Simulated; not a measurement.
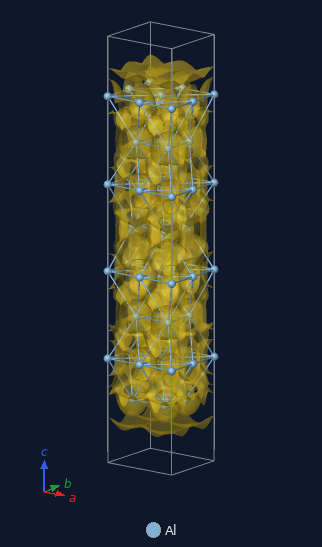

Figure 1: Al (slab). Isosurface of the ELF at 0.55 (yellow), seen slightly off an axis. Only the valence region is drawn (cores and ρ < 0.01 e/Å³ removed). Sticks mark near contacts.

Computed with DFT r2SCAN, scalar-relativistic, plane waves, PAW.

Core electrons are frozen (PAW), and the valence fields are smoothed inside the atomic spheres.

Identify the bonds, lone pairs and shells in this picture.

The ELF exceeds this value in sheets that run through the cell in two directions, counted in one cell of 8 atoms. Counts are for one cell; the picture repeats the cell along the surface. There are no localised bonds or lone pairs at this value.

Values along some short contacts:
Al–Al (2.82 Å): the ELF peaks at about 0.60 between the atoms. Al–Al (2.87 Å): the ELF peaks at about 0.60 between the atoms.

The r2SCAN relaxation behind this (8 atoms in its input) took 81 s on one thread of Intel Xeon Platinum 8259CL (Skylake/Cascade Lake), with a peak memory of 1 GiB. The host was shared, so the time is rough. The program was a development build.
